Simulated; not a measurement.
# SrAs2Pd2: elastic constants, part 4 of 4

The task, for SrAs2Pd2: relax the cell, relax to small forces and stress and get the elastic tensor.

DFT PBE, scalar-relativistic, plane waves, PAW. Earlier steps stand in the parts before.

### 5 Elastic constants, atoms relaxed

The input, input.yaml:

```yaml
crystal:
  lattice:
    - [-2.2171628321, 2.2171628321, 5.1946470505]
    - [2.2171628321, -2.2171628321, 5.1946470505]
    - [2.2171628321, 2.2171628321, -5.1946470505]
  atoms:
    - { symbol: Sr, position: [0.0, 0.0, 0.0] }
    - { symbol: As, position: [0.6248107433, 0.6248107433, 0.0] }
    - { symbol: As, position: [0.3751892567, 0.3751892567, 0.0] }
    - { symbol: Pd, position: [0.75, 0.25, 0.5] }
    - { symbol: Pd, position: [0.25, 0.75, 0.5] }
basis:
  ecutwfc: 420
kpoints:
  mp_grid: { grid: [12, 12, 12] }
hamiltonian:
  xc: pbe
scf:
  occupations: { method: fermi_dirac, width: 0.15 }
output:
  forces: true
  stress: true
  eigenvalues: true
elastic:
  mode: relaxed_ion
  amplitude: 0.005
  stencil: two_point
```

The run is started by

```bash
$ dft run input.yaml --threads 2 --pin off --max-ram 5120MiB --backend cpu --events-out ev --progress --plain --runs-dir out
```

Log:

```text
Warning: RAYON_NUM_THREADS=2 ignored (pool sized by the plan → 2); use --threads N
band count auto-derived: 49 (N_el = 76.0; filled up to band 38; 46 by the electrons, moments and atoms)
Engine: dft, aarch64-unknown-linux-gnu
Pseudopotentials: kind: paw
Pseudopotential: Sr, paw, valence charge 10, recommended cutoff 420 eV (normal), Sr.paw
Pseudopotential: As, paw, valence charge 15, recommended cutoff 420 eV (normal), As.paw
Pseudopotential: Pd, paw, valence charge 18, recommended cutoff 420 eV (normal), Pd.paw
Functional definition: PBE
  parameter kappa = 0.804
  parameter beta = 0.06672455060314922
  exchange = pbe_x(kappa = kappa, mu = beta*pi^2/3)
  correlation = pbe_c(beta = beta)
Crystal: 5 atoms, lattice volume = 102.144 Å³
Basis set: ecut = 420 eV, 2009 PW (Γ), exchange–correlation on 90×90×90 points (8 copies of the dense FFT grid, shifted against one another)
Bands: 49, of which v1, the nominal top of the filled ones, is band 38 counted from 1 (37 counted from 0)
Symmetry: 16 space group operations
Space group: I4/mmm (ITA 139), of the structure as read, at distance tolerance 4.7e-5 Å
k-points: 163 of 1728
Non-local potential: Sr, projectors of the file, l = 0: 3, l = 1: 2, l = 2: 2
Non-local potential: As, projectors of the file, l = 0: 2, l = 1: 2, l = 2: 3, l = 3: 1
Non-local potential: Pd, projectors of the file, l = 0: 2, l = 1: 2, l = 2: 2, l = 3: 1
PAW form: soft (Blöchl's): semilocal exchange-correlation on the pseudo side does not see the compensation charge
PAW one-centre angular grid: Sr, 110 points (default); XC on 64 Gauss nodes
PAW one-centre angular grid: As, 590 points (default); XC on 64 Gauss nodes
PAW one-centre angular grid: Pd, 590 points (default); XC on 64 Gauss nodes
Initial density: superposition of atomic densities (neutral atoms: chi_scale 0, normalization atom), corrected by the library's trained network
Initial wavefunctions: pseudopotential atomic-orbital guess
Functional: x = pbe(κ = 0.804, μ = 0.2195149727645171), c = pbe(β = 0.06672455060314922)
SCF iter   1: F=—  HF=-27206.111572 eV  |F-HF|=—  |Δ(HF+E_count)|=         —  Δρ=2.81e-3  dr2=1.68e-2  ethr=1.77e-3  ⟨swp⟩=7.7  Hψ=34341  notcnv=0  defer=74
preconditioner: auto → Kerker (q_TF=auto, 2.597 Å⁻¹)  [metal: Δε(μ)=0.004 eV  Ē_g=10.615 eV  σ=0.150 eV  W_gap=0.01  n_scr=32 (ndim 8)  ℏωp=22.6 eV  f_vac=0.001  D(μ)=2.12/eV (n_scr^D=10)]
SCF iter   2: F=—  HF=-27206.116718 eV  |F-HF|=—  |Δ(HF+E_count)|=   5.15e-3  Δρ=1.15e-3  dr2=2.05e-3  ethr=2.21e-5  ⟨swp⟩=2.0  Hψ=11448  notcnv=0  defer=81
SCF iter   3: F=—  HF=-27206.116681 eV  |F-HF|=—  |Δ(HF+E_count)|=   3.70e-5  Δρ=6.22e-4  dr2=7.69e-4  ethr=2.70e-6  ⟨swp⟩=1.2  Hψ=7785  notcnv=0  defer=81
SCF iter   4: F=—  HF=-27206.116603 eV  |F-HF|=—  |Δ(HF+E_count)|=   7.88e-5  Δρ=1.25e-4  dr2=1.77e-5  ethr=1.01e-6  ⟨swp⟩=2.0  Hψ=10219  notcnv=0  defer=81
SCF iter   5: F=—  HF=-27206.116609 eV  |F-HF|=—  |Δ(HF+E_count)|=   6.15e-6  Δρ=6.26e-5  dr2=2.55e-6  ethr=2.32e-8  ⟨swp⟩=2.0  Hψ=12794  notcnv=0  defer=81
SCF iter   6: F=—  HF=-27206.116686 eV  |F-HF|=—  |Δ(HF+E_count)|=   7.70e-5  Δρ=2.12e-5  dr2=5.98e-7  ethr=3.36e-9  ⟨swp⟩=2.0  Hψ=12175  notcnv=0  defer=81
SCF iter   7: F=—  HF=-27206.116686 eV  |F-HF|=—  |Δ(HF+E_count)|=   2.18e-7  Δρ=7.87e-6  dr2=1.29e-7  ethr=7.87e-10  ⟨swp⟩=2.0  Hψ=10304  notcnv=0  defer=81
SCF iter   8: F=—  HF=-27206.116686 eV  |F-HF|=—  |Δ(HF+E_count)|=   9.85e-9  Δρ=2.91e-6  dr2=2.93e-8  ethr=1.70e-10  ⟨swp⟩=2.0  Hψ=8802  notcnv=0  defer=81
SCF iter   9: F=—  HF=-27206.116686 eV  |F-HF|=—  |Δ(HF+E_count)|=   4.67e-9  Δρ=1.43e-6  dr2=7.40e-9  ethr=3.85e-11  ⟨swp⟩=1.2  Hψ=7813  notcnv=0  defer=81
SCF iter  10: F=—  HF=-27206.116686 eV  |F-HF|=—  |Δ(HF+E_count)|=   2.15e-9  Δρ=3.20e-7  dr2=1.31e-10  ethr=9.74e-12  ⟨swp⟩=2.0  Hψ=10299  notcnv=0  defer=81
SCF iter  11: F=—  HF=-27206.116686 eV  |F-HF|=—  |Δ(HF+E_count)|=  1.46e-11  Δρ=9.53e-8  dr2=1.69e-11  ethr=1.72e-13 (applied; sched 1.00e-12)  ⟨swp⟩=2.0  Hψ=10911  notcnv=0  defer=141
SCF iter  12: F=—  HF=-27206.116686 eV  |F-HF|=—  |Δ(HF+E_count)|=    0.00e0  Δρ=3.42e-8  dr2=2.15e-12  ethr=2.22e-14 (applied; sched 1.00e-12)  ⟨swp⟩=2.0  Hψ=10810  notcnv=0  defer=230
SCF iter  13: F=—  HF=-27206.116686 eV  |F-HF|=—  |Δ(HF+E_count)|=  7.28e-12  Δρ=1.02e-8  dr2=1.21e-13  ethr=2.82e-15 (applied; sched 1.00e-12)  ⟨swp⟩=2.0  Hψ=10872  notcnv=0  defer=246
SCF iter  14: F=-27206.116686 eV  HF=-27206.116686 eV  |F-HF|=1.09e-11  |Δ(HF+E_count)|=  3.64e-12  Δρ=3.64e-9  dr2=1.36e-14  ethr=1.00e-12  ⟨swp⟩=9.3  Hψ=29792  notcnv=0
SCF 1 converged in 14 iterations: F = -27206.116686 eV  dr2 = 1.36e-14
relax step   1: F+E_penalty+E_count = -27206.11668587 eV  Δ(F+E_penalty+E_count) = +0.000e0 eV  max|allowed force component| = 9.221e-5 eV/Å  Δτ_max = 0.0000 Å  (14 SCF iters, accepted)
[... from here on, the SCF cycles and remarks between the steps are left out ...]
relax step   2: F+E_penalty+E_count = -27206.11668587 eV  Δ(F+E_penalty+E_count) = -8.004e-10 eV  max|allowed force component| = 2.786e-5 eV/Å  Δτ_max = 0.0000 Å  (10 SCF iters, accepted)
relax step   1: F+E_penalty+E_count = -27206.11544024 eV  Δ(F+E_penalty+E_count) = +0.000e0 eV  max|allowed force component| = 3.558e-2 eV/Å  Δτ_max = 0.0000 Å  (14 SCF iters, accepted)
relax step   2: F+E_penalty+E_count = -27206.11559957 eV  Δ(F+E_penalty+E_count) = -1.593e-4 eV  max|allowed force component| = 5.700e-3 eV/Å  Δτ_max = 0.0037 Å  (11 SCF iters, accepted)
relax step   3: F+E_penalty+E_count = -27206.11561077 eV  Δ(F+E_penalty+E_count) = -1.120e-5 eV  max|allowed force component| = 2.098e-3 eV/Å  Δτ_max = 0.0014 Å  (10 SCF iters, accepted)
relax step   4: F+E_penalty+E_count = -27206.11561265 eV  Δ(F+E_penalty+E_count) = -1.873e-6 eV  max|allowed force component| = 1.940e-4 eV/Å  Δτ_max = 0.0008 Å  (10 SCF iters, accepted)
relax step   5: F+E_penalty+E_count = -27206.11561265 eV  Δ(F+E_penalty+E_count) = -5.777e-9 eV  max|allowed force component| = 9.051e-7 eV/Å  Δτ_max = 0.0000 Å  (11 SCF iters, accepted)
relax step   1: F+E_penalty+E_count = -27206.11546456 eV  Δ(F+E_penalty+E_count) = +0.000e0 eV  max|allowed force component| = 3.350e-2 eV/Å  Δτ_max = 0.0000 Å  (14 SCF iters, accepted)
relax step   2: F+E_penalty+E_count = -27206.11561879 eV  Δ(F+E_penalty+E_count) = -1.542e-4 eV  max|allowed force component| = 2.068e-3 eV/Å  Δτ_max = 0.0036 Å  (11 SCF iters, accepted)
relax step   3: F+E_penalty+E_count = -27206.11561945 eV  Δ(F+E_penalty+E_count) = -6.634e-7 eV  max|allowed force component| = 1.372e-5 eV/Å  Δτ_max = 0.0003 Å  (9 SCF iters, accepted)
relax step   1: F+E_penalty+E_count = -27206.11575049 eV  Δ(F+E_penalty+E_count) = +0.000e0 eV  max|allowed force component| = 3.919e-3 eV/Å  Δτ_max = 0.0000 Å  (14 SCF iters, accepted)
relax step   2: F+E_penalty+E_count = -27206.11575200 eV  Δ(F+E_penalty+E_count) = -1.515e-6 eV  max|allowed force component| = 1.855e-4 eV/Å  Δτ_max = 0.0004 Å  (8 SCF iters, accepted)
relax step   3: F+E_penalty+E_count = -27206.11575201 eV  Δ(F+E_penalty+E_count) = -3.380e-9 eV  max|allowed force component| = 1.736e-7 eV/Å  Δτ_max = 0.0000 Å  (10 SCF iters, accepted)
relax step   1: F+E_penalty+E_count = -27206.11578511 eV  Δ(F+E_penalty+E_count) = +0.000e0 eV  max|allowed force component| = 5.966e-3 eV/Å  Δτ_max = 0.0000 Å  (14 SCF iters, accepted)
relax step   2: F+E_penalty+E_count = -27206.11578894 eV  Δ(F+E_penalty+E_count) = -3.828e-6 eV  max|allowed force component| = 5.376e-4 eV/Å  Δτ_max = 0.0006 Å  (8 SCF iters, accepted)
relax step   3: F+E_penalty+E_count = -27206.11578897 eV  Δ(F+E_penalty+E_count) = -3.139e-8 eV  max|allowed force component| = 8.711e-7 eV/Å  Δτ_max = 0.0001 Å  (11 SCF iters, accepted)
relax step   1: F+E_penalty+E_count = -27206.11631429 eV  Δ(F+E_penalty+E_count) = +0.000e0 eV  max|allowed force component| = 1.948e-2 eV/Å  Δτ_max = 0.0000 Å  (13 SCF iters, accepted)
relax step   2: F+E_penalty+E_count = -27206.11637792 eV  Δ(F+E_penalty+E_count) = -6.363e-5 eV  max|allowed force component| = 3.234e-3 eV/Å  Δτ_max = 0.0021 Å  (10 SCF iters, accepted)
relax step   3: F+E_penalty+E_count = -27206.11638034 eV  Δ(F+E_penalty+E_count) = -2.423e-6 eV  max|allowed force component| = 1.230e-3 eV/Å  Δτ_max = 0.0005 Å  (9 SCF iters, accepted)
relax step   4: F+E_penalty+E_count = -27206.11638288 eV  Δ(F+E_penalty+E_count) = -2.541e-6 eV  max|allowed force component| = 1.529e-3 eV/Å  Δτ_max = 0.0010 Å  (9 SCF iters, accepted)
relax step   5: F+E_penalty+E_count = -27206.11638690 eV  Δ(F+E_penalty+E_count) = -4.017e-6 eV  max|allowed force component| = 2.539e-4 eV/Å  Δτ_max = 0.0023 Å  (10 SCF iters, accepted)
relax step   6: F+E_penalty+E_count = -27206.11638718 eV  Δ(F+E_penalty+E_count) = -2.780e-7 eV  max|allowed force component| = 3.315e-4 eV/Å  Δτ_max = 0.0007 Å  (9 SCF iters, accepted)
relax step   7: F+E_penalty+E_count = -27206.11638721 eV  Δ(F+E_penalty+E_count) = -3.106e-8 eV  max|allowed force component| = 1.613e-4 eV/Å  Δτ_max = 0.0003 Å  (8 SCF iters, accepted)
relax step   8: F+E_penalty+E_count = -27206.11638721 eV  Δ(F+E_penalty+E_count) = -3.020e-9 eV  max|allowed force component| = 6.715e-6 eV/Å  Δτ_max = 0.0000 Å  (10 SCF iters, accepted)
relax step   1: F+E_penalty+E_count = -27206.11631429 eV  Δ(F+E_penalty+E_count) = +0.000e0 eV  max|allowed force component| = 1.948e-2 eV/Å  Δτ_max = 0.0000 Å  (13 SCF iters, accepted)
relax step   2: F+E_penalty+E_count = -27206.11636614 eV  Δ(F+E_penalty+E_count) = -5.185e-5 eV  max|allowed force component| = 1.132e-2 eV/Å  Δτ_max = 0.0056 Å  (11 SCF iters, accepted)
relax step   3: F+E_penalty+E_count = -27206.11638719 eV  Δ(F+E_penalty+E_count) = -2.105e-5 eV  max|allowed force component| = 2.219e-4 eV/Å  Δτ_max = 0.0020 Å  (10 SCF iters, accepted)
relax step   4: F+E_penalty+E_count = -27206.11638721 eV  Δ(F+E_penalty+E_count) = -2.147e-8 eV  max|allowed force component| = 1.885e-5 eV/Å  Δτ_max = 0.0002 Å  (8 SCF iters, accepted)
relax step   1: F+E_penalty+E_count = -27206.11653734 eV  Δ(F+E_penalty+E_count) = +0.000e0 eV  max|allowed force component| = 6.612e-5 eV/Å  Δτ_max = 0.0000 Å  (12 SCF iters, accepted)
relax step   2: F+E_penalty+E_count = -27206.11653734 eV  Δ(F+E_penalty+E_count) = -4.511e-10 eV  max|allowed force component| = 3.602e-8 eV/Å  Δτ_max = 0.0000 Å  (8 SCF iters, accepted)
relax step   1: F+E_penalty+E_count = -27206.11653734 eV  Δ(F+E_penalty+E_count) = +0.000e0 eV  max|allowed force component| = 6.612e-5 eV/Å  Δτ_max = 0.0000 Å  (12 SCF iters, accepted)
relax step   2: F+E_penalty+E_count = -27206.11653734 eV  Δ(F+E_penalty+E_count) = -4.075e-10 eV  max|allowed force component| = 2.000e-5 eV/Å  Δτ_max = 0.0000 Å  (8 SCF iters, accepted)
iter 1 solved again at ethr=1.00e-12 eV; its pass at ethr=3.10e-3 eV (dr2=2.49e-12 eV) is discarded
SCF iter   1: F=—  HF=-27206.116537 eV  |F-HF|=—  |Δ(HF+E_count)|=         —  Δρ=1.39e-8  dr2=1.06e-13  ethr=1.00e-12  ⟨swp⟩=2.7  Hψ=52855  notcnv=0
iter 2 did not close the SCF: its close was put off for the readings that it lacked (scf_convergence_deferred on its scf_iter line)
SCF iter   2: F=-27206.116537 eV  HF=-27206.116537 eV  |F-HF|=0.00e0  |Δ(HF+E_count)|=   4.95e-8  Δρ=5.82e-9  dr2=1.47e-14  ethr=1.40e-16 (applied; sched 1.00e-12)  ⟨swp⟩=3.1  Hψ=33331  notcnv=0
iter 3 did not close the SCF: its close was put off for the readings that it lacked (scf_convergence_deferred on its scf_iter line)
SCF iter   3: F=-27206.116537 eV  HF=-27206.116537 eV  |F-HF|=0.00e0  |Δ(HF+E_count)|=  3.64e-12  Δρ=4.06e-9  dr2=7.68e-15  ethr=1.32e-16 (applied; sched 1.00e-12)  ⟨swp⟩=1.0  Hψ=13720  notcnv=0
iter 4 did not close the SCF: its close was put off for the readings that it lacked (scf_convergence_deferred on its scf_iter line)
SCF iter   4: F=-27206.116537 eV  HF=-27206.116537 eV  |F-HF|=7.28e-12  |Δ(HF+E_count)|=    0.00e0  Δρ=2.50e-9  dr2=3.31e-15  ethr=1.32e-16 (applied; sched 1.00e-12)  ⟨swp⟩=1.0  Hψ=13720  notcnv=0
iter 5 did not close the SCF: its close was put off for the readings that it lacked (scf_convergence_deferred on its scf_iter line)
SCF iter   5: F=-27206.116537 eV  HF=-27206.116537 eV  |F-HF|=3.64e-12  |Δ(HF+E_count)|=  3.64e-12  Δρ=1.89e-9  dr2=1.99e-15  ethr=1.32e-16 (applied; sched 1.00e-12)  ⟨swp⟩=1.0  Hψ=13720  notcnv=0
SCF iter   6: F=-27206.116537 eV  HF=-27206.116537 eV  |F-HF|=7.28e-12  |Δ(HF+E_count)|=  1.09e-11  Δρ=1.58e-9  dr2=1.39e-15  ethr=1.00e-12  ⟨swp⟩=1.0  Hψ=28569  notcnv=0
SCF 41 converged in 6 iterations: F = -27206.116537 eV  dr2 = 1.39e-15
SCF converged after 12 iterations
Free energy (F): -27206.116686 eV
Harris-Foulkes:  -27206.116686 eV  (|F-HF|=7.28e-12)
Internal energy: -27205.954327 eV  (E = F + TS)
E sigma→0 (E₀):  -27206.035507 eV
Entropy (-TS):   -0.162358 eV (-32.472 meV/atom)
Fermi energy:    13.310175 eV
--- Per-component energies (eV) ---
  E_band       = -954.083410
  E_kinetic    = 1481.906733
  E_local      = -9278.486814  (includes V_loc(G=0)·N_el)
  E_nonlocal   = -702.585896
  E_hartree    = 4265.733906
  E_xc         = -670.282087
  E_vxc        = -745.572449  (∫ρ·V_xc dr)
  E_paw        = -13868.825651  (= ΣΔE_a)
  E_vpaw       = -240.813238  (= ΣTr[D̂ρ^β])
  E_aug_tail   = 0.000427  (compensation charges beyond the density's cutoff)
  E_ewald      = -8433.414946
  E_smearing   = -0.162358  (= −TS)
  E_closure    = -0.000000  (closes the sum)
  Σ components = -27206.116686   (vs F -27206.116686, Δ=0.00e0)
--- Forces (eV/Å), atoms counted from 1 ---
  atom   1  Sr     0.00000000     0.00000000     0.00000000
  atom   2  As    -0.00000000     0.00000000    -0.00002785
  atom   3  As    -0.00000000    -0.00000000     0.00002785
  atom   4  Pd     0.00000000    -0.00000000     0.00000000
  atom   5  Pd     0.00000000     0.00000000     0.00000000
  max |Σ_I F_I| component: 1.21e-17 eV/Å
--- Stress (GPa, compression-positive) ---
       -0.000982       0.000000       0.000000
        0.000000      -0.000982       0.000000
       -0.000000       0.000000       0.000888
  P = ⅓ Tr σ = -0.0004 GPa (-0.004 kbar)
--- Band table (eV; the first three rows and the last of 163) ---
  k-point 0: bands = ["-71.1851", "-71.1793", "-36.9600", "-36.9600", "-36.9503", "-36.9408", "-36.9123", "-36.9123", "-22.7098", "-22.6664", "-22.6664", "-22.6436", "-22.6436", "-22.6392", "-22.5937", "-22.5924", "-22.5899", "-22.5869", "-21.9182", "-3.9725", "-3.9621", "-3.9621", "0.6420", "2.9942", "7.2134", "8.6175", "8.6175", "9.2789", "9.7500", "10.0039", "10.0039", "10.8265", "10.9514", "11.1352", "11.9030", "11.9030", "11.9539", "13.8324", "13.8324", "14.1664", "15.0934", "17.0857", "17.1640", "17.4850", "17.9380", "19.1197", "19.5046", "19.5046", "21.5072"]
[... 3 lines left out ...]
--- Elastic constants: 4 strain directions × 2 members + reference (group order 16) ---
  dense FFT box of the reference and of every strained cell: 45×45×45
  strains applied: 11, 33, 23, 12; error gains: componentwise 1.00 (the most a stress slope's error grows in a printed constant), spectral 1.41 (1 for all six strains in a standard setting)
  reference relaxed by the batch: 2 steps; max|allowed force component| 9.22e-5 eV/Å at the deck's positions, 2.79e-5 at the last accepted step, 2.79e-5 by the solve of record
  largest displacement 6.7e-6 Å; the constants are those of the deck's cell at these positions:
  atoms:
    - { symbol: Sr, position: [-3.2611761261922766e-23, -3.261176126192246e-23, 1.3911910897568949e-36] }
    - { symbol: As, position: [0.6248101024503633, 0.6248101024503633, -2.2055468496145885e-37] }
    - { symbol: As, position: [0.3751898975496368, 0.3751898975496368, 5.429038399051298e-37] }
    - { symbol: Pd, position: [0.7500000000000001, 0.24999999999999994, 0.5000000000000001] }
    - { symbol: Pd, position: [0.24999999999999994, 0.7500000000000001, 0.5000000000000001] }
  C = ∂σ_k/∂η_j (tension-positive GPa; Voigt order 11 22 33 23 13 12):
       134.423     35.176     62.920      0.000      0.000      0.000
        35.176    134.423     62.920      0.000      0.000      0.000
        62.913     62.913    115.089      0.000      0.000     -0.000
         0.000      0.000      0.000     37.516      0.000      0.000
        -0.000      0.000      0.000      0.000     37.516      0.000
         0.000     -0.000      0.000      0.000      0.000     18.651
  reference stress σ⁰ (GPa):      0.001      0.001     -0.001     -0.000      0.000     -0.000
  C* (energy form; C + prestress term) asymmetry max|C*_kj − C*_jk| = 7.948e-3 GPa — a small one proves nothing (zero by symmetry where the batch's group is 432, −43m or m−3m); a large one is finite-difference/SCF noise where every solve meets its electron count
  moduli (Voigt/Reuss/Hill, GPa): K = 78.44/78.33/78.39   G = 33.60/29.83/31.71   E = 83.83   ν = 0.322
  mechanically stable: yes (min eigenvalue of sym C = 18.65 GPa)
  the stresses are not corrected for the forces that the relaxations left standing (`elastic.f_tol`)
  strain η (Voigt 11):  stress-route row diagonal C_11 = 134.42 GPa, energy-path curvature d²(F+E_count+ΔE)/dδ²/Ω₀ = 134.43 GPa
         δ    σ_11 (GPa)             F (eV)   n_scf  n_hpsi   n_pw
    -5.000e-3      -0.6786      -27206.1156127       6  163581   2019   relax 5 steps, max|allowed force component| 9.05e-7 eV/Å
     5.000e-3       0.6656      -27206.1156195       6  161281   2033   relax 3 steps, max|allowed force component| 1.37e-5 eV/Å
  strain η (Voigt 33):  stress-route row diagonal C_33 = 115.09 GPa, energy-path curvature d²(F+E_count+ΔE)/dδ²/Ω₀ = 115.09 GPa
         δ    σ_33 (GPa)             F (eV)   n_scf  n_hpsi   n_pw
    -5.000e-3      -0.5899      -27206.1157520       6   94369   2013   relax 3 steps, max|allowed force component| 1.74e-7 eV/Å
     5.000e-3       0.5610      -27206.1157890       6   94372   2033   relax 3 steps, max|allowed force component| 8.71e-7 eV/Å
  strain η (Voigt 23):  stress-route row diagonal C_44 = 37.52 GPa, energy-path curvature d²(F+E_count+ΔE)/dδ²/Ω₀ = 37.51 GPa
         δ    σ_23 (GPa)             F (eV)   n_scf  n_hpsi   n_pw
    -5.000e-3      -0.1876      -27206.1163872       6  278132   2021   relax 8 steps, max|allowed force component| 6.71e-6 eV/Å
     5.000e-3       0.1876      -27206.1163872       6  279839   2021   relax 4 steps, max|allowed force component| 1.89e-5 eV/Å
  strain η (Voigt 12):  stress-route row diagonal C_66 = 18.65 GPa, energy-path curvature d²(F+E_count+ΔE)/dδ²/Ω₀ = 18.66 GPa
         δ    σ_12 (GPa)             F (eV)   n_scf  n_hpsi   n_pw
    -5.000e-3      -0.0933      -27206.1165373       6  161296   2021   relax 2 steps, max|allowed force component| 3.60e-8 eV/Å
     5.000e-3       0.0933      -27206.1165373       6  161035   2021   relax 2 steps, max|allowed force component| 2.00e-5 eV/Å
```

It took 27 min on 2 threads of Arm Neoverse V1, shared host; peak memory 1.9 GiB.

Derived from the tensor and the density, 7.321 g/cm³, with v_l = √((B+4G/3)/ρ), v_t = √(G/ρ), v_m = [(2/v_t³+1/v_l³)/3]^(−1/3) and Θ = (ħ/k_B)·v_m·(6π²n/V)^(1/3):

| quantity | value |
| --- | --- |
| bulk modulus B | 78.4 GPa |
| shear modulus G | 31.7 GPa |
| B/G | 2.47 |
| universal anisotropy index | 0.63 |
| sound speeds v_l, v_t | 4060, 2081 m/s |
| Debye temperature Θ | 254 K |

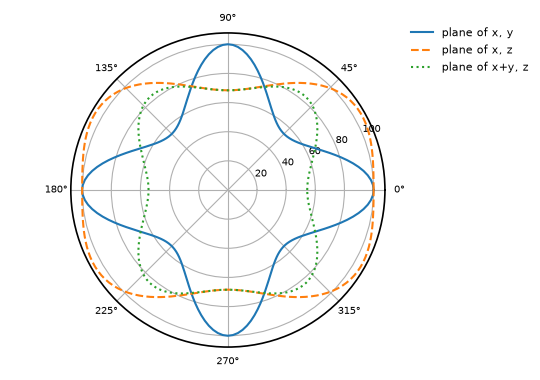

Young's modulus (GPa, as the radius) by direction in planes through the Cartesian axes; the angle runs from the first direction named to the second, and planes that repeat another are left out.

### 6 Results

The summary covers parts 1 to 4. Changes of volume or cell count from the first structure of part 1.

| quantity | value |
| --- | --- |
| relaxed cell (conventional) | a = 4.434 Å, b = 4.434 Å, c = 10.389 Å, α = 90.00°, β = 90.00°, γ = 90.00° |
| space group (0.01 Å) | I4/mmm (No. 139) |
| volume | 20.43 Å³/atom |
| formation energy (elements from runs with the same settings, not shown) | -0.77 eV/atom |
| C11, C12, C44 (relaxed-ion) | 134, 35, 38 GPa |
| C33, C13, C66 (relaxed-ion) | 115, 63, 19 GPa |
| B, G, E (Hill) (relaxed-ion) | 78, 32, 84 GPa |
| Poisson ratio (relaxed-ion) | 0.32 |
| Debye temperature | 254 K |

Relaxation raised the volume by 2.4 %. A measured lattice constant a of SrAs2Pd2 is 4.3759 Å (powder; “Superconducting and Normal State Properties of APd2As2 (A = Ca, Sr, Ba) Single Crystals”, 2013, arxiv:1304.7148); the calculated 4.434 Å misses it by +1.3 %. Against the measured lattice constant c of SrAs2Pd2, 10.1671 Å (powder; “Superconducting and Normal State Properties of APd2As2 (A = Ca, Sr, Ba) Single Crystals”, 2013, arxiv:1304.7148), the calculated 10.389 Å is off by +2.2 %. That is the cell relaxed with PBE, without thermal expansion or zero-point motion. It is stable against strain: the least eigenvalue of C is 19 GPa. B/G = 2.47 lies over 1.75, which by Pugh's rule of thumb suggests ductile behaviour; Young's modulus ranges from about 54 to 105 GPa with direction. A measured Debye temperature of SrAs2Pd2 is 298 K (“Superconducting and Normal State Properties of APd2As2 (A = Ca, Sr, Ba) Single Crystals”, 2013, arxiv:1304.7148); the calculated 254 K misses it by -14.8 %.
